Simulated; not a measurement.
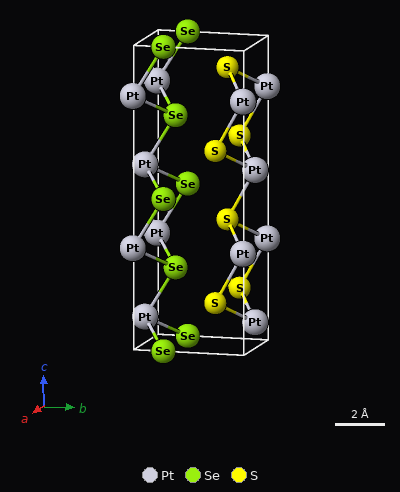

The structure as given in the input (ball-and-stick view of the cell of the calculation, seen slightly off an axis).

## Run report: PtSeS, single-point calculation

- system: PtSeS (12 atoms in the cell)
- method: DFT PBE+D3(BJ), scalar-relativistic, plane waves, PAW

The structure derives from a Materials Project entry. The run did not end well. It belongs to a series of runs on one base structure; here: the relaxed cell repeated 4 times.

**The input**
```yaml
crystal:
  lattice:
    - [1.8389327767, -3.185125001, 0.0]
    - [0.0, 0.0, -4.7134689427]
    - [11.0335966605, 6.3702500019, 0.0]
  atoms:
    - { symbol: Pt, position: [0.5, 0.9907470428, 0.0833333333] }
    - { symbol: Pt, position: [1.0, 0.9907470428, 0.3333333333] }
    - { symbol: Pt, position: [0.5, 0.9907470428, 0.5833333333] }
    - { symbol: Pt, position: [1.0, 0.9907470428, 0.8333333333] }
    - { symbol: Se, position: [0.0, 0.2689613545, 0.0] }
    - { symbol: Se, position: [0.5, 0.2689613545, 0.25] }
    - { symbol: Se, position: [0.0, 0.2689613545, 0.5] }
    - { symbol: Se, position: [0.5, 0.2689613545, 0.75] }
    - { symbol: S, position: [0.0, 0.7402916027, 0.1666666667] }
    - { symbol: S, position: [0.5, 0.7402916027, 0.4166666667] }
    - { symbol: S, position: [0.0, 0.7402916027, 0.6666666667] }
    - { symbol: S, position: [0.5, 0.7402916027, 0.9166666667] }
basis:
  ecutwfc: 420
kpoints:
  mp_grid: { grid: [13, 10, 4] }
hamiltonian:
  xc: pbe
  dispersion: d3bj
scf:
  occupations: { method: gaussian, width: 0.15 }
output:
  forces: true
  stress: true
  eigenvalues: true
  write_density: true
  write_potential: true
  elf: true
  volumetric_format: npy
```

Launched with:
```bash
dft run input.yaml --threads 2 --pin off --max-ram 5120MiB --backend cpu --events-out ev --progress --plain --runs-dir out
```

**Log**
```
Engine: dft, aarch64-unknown-linux-gnu
Pseudopotentials: kind: paw
Pseudopotential: Pt, paw, valence charge 18, recommended cutoff 420 eV (normal), Pt.paw
Pseudopotential: Se, paw, valence charge 16, recommended cutoff 420 eV (normal), Se.paw
Pseudopotential: S, paw, valence charge 6, recommended cutoff 420 eV (normal), S.paw
Functional definition: PBE
  parameter kappa = 0.804
  parameter beta = 0.06672455060314922
  exchange = pbe_x(kappa = kappa, mu = beta*pi^2/3)
  correlation = pbe_c(beta = beta)
Crystal: 12 atoms, lattice volume = 220.863 Å³
Basis set: ecut = 420 eV, 4289 PW (Γ), exchange–correlation on 50×64×180 points (8 copies of the dense FFT grid, shifted against one another)
Bands: 96, of which v1, the nominal top of the filled ones, is band 80 counted from 1 (79 counted from 0)
Symmetry: 8 space group operations
Space group: P3m1 (ITA 156), of the structure as read, at distance tolerance 6.0e-5 Å
k-points: 154 of 520 (time reversal used)
Non-local potential: Pt, projectors of the file, l = 0: 3, l = 1: 2, l = 2: 2, l = 3: 1
Non-local potential: Se, projectors of the file, l = 0: 2, l = 1: 2, l = 2: 3, l = 3: 1
Non-local potential: S, projectors of the file, l = 0: 2, l = 1: 2, l = 2: 2
PAW form: soft (Blöchl's): semilocal exchange-correlation on the pseudo side does not see the compensation charge
PAW one-centre angular grid: Pt, 590 points (default); XC on 64 Gauss nodes
PAW one-centre angular grid: Se, 590 points (default); XC on 64 Gauss nodes
PAW one-centre angular grid: S, 110 points (default); XC on 64 Gauss nodes
Initial density: superposition of atomic densities (neutral atoms: chi_scale 0, normalization atom), corrected by the library's trained network
Initial wavefunctions: pseudopotential atomic-orbital guess
Functional: x = pbe(κ = 0.804, μ = 0.2195149727645171), c = pbe(β = 0.06672455060314922)
SCF iter   1: F=—  HF=-75586.300357 eV  |F-HF|=—  |Δ(HF+E_count)|=         —  Δρ=3.37e-3  dr2=2.46e-2  ethr=1.77e-3  ⟨swp⟩=5.9  Hψ=52874  notcnv=0  defer=73
preconditioner: auto → Kerker (q_TF=auto, 2.586 Å⁻¹)  [metal: Δε(μ)=0.026 eV  Ē_g=9.406 eV  σ=0.150 eV  W_gap=0.10  n_scr=62 (ndim 8)  ℏωp=23.4 eV  f_vac=0.009  D(μ)=1.71/eV (n_scr^D=4)]
SCF iter   2: F=—  HF=-75586.300189 eV  |F-HF|=—  |Δ(HF+E_count)|=   1.68e-4  Δρ=1.46e-3  dr2=4.24e-3  ethr=1.54e-5  ⟨swp⟩=2.0  Hψ=20570  notcnv=0  defer=78
SCF iter   3: F=—  HF=-75586.300670 eV  |F-HF|=—  |Δ(HF+E_count)|=   4.81e-4  Δρ=5.92e-4  dr2=9.09e-4  ethr=2.65e-6  ⟨swp⟩=2.4  Hψ=18513  notcnv=0  defer=78
SCF iter   4: F=—  HF=-75586.300696 eV  |F-HF|=—  |Δ(HF+E_count)|=   2.59e-5  Δρ=1.28e-4  dr2=7.52e-5  ethr=5.68e-7  ⟨swp⟩=2.0  Hψ=20343  notcnv=0  defer=78
SCF iter   5: F=—  HF=-75586.300516 eV  |F-HF|=—  |Δ(HF+E_count)|=   1.79e-4  Δρ=6.20e-5  dr2=1.32e-5  ethr=4.70e-8  ⟨swp⟩=2.0  Hψ=23420  notcnv=0  defer=78
SCF iter   6: F=—  HF=-75586.300515 eV  |F-HF|=—  |Δ(HF+E_count)|=   1.57e-6  Δρ=2.56e-5  dr2=2.58e-6  ethr=8.24e-9  ⟨swp⟩=2.0  Hψ=23425  notcnv=0  defer=78
SCF iter   7: F=—  HF=-75586.300515 eV  |F-HF|=—  |Δ(HF+E_count)|=   7.19e-7  Δρ=8.84e-6  dr2=2.43e-7  ethr=1.61e-9  ⟨swp⟩=2.0  Hψ=23420  notcnv=0  defer=78
```

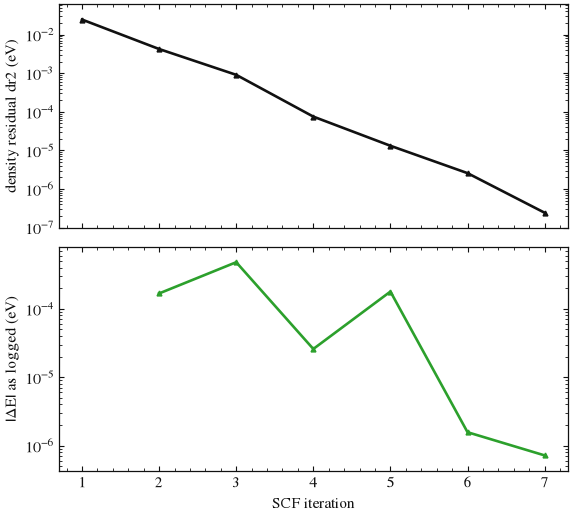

Convergence of the self-consistent field: density residual dr2 and size of the energy change against the SCF iteration. The run ended after 7 iterations.

```
Error: SIGTERM received: cancelled by the caller after 7 completed SCF iterations
```

**What the run reported**

```tsv
quantity	value
outcome	stopped at the time limit
space group (tolerance 0.01 Å)	P3m1 (156)
hardware	2 threads of Arm Neoverse V1, 24 GiB of memory available, shared host
wall time	2 min (CPU time 3.9 min)
peak memory	2.1 GiB
```

The run was cut off by its time limit, so the output is incomplete.
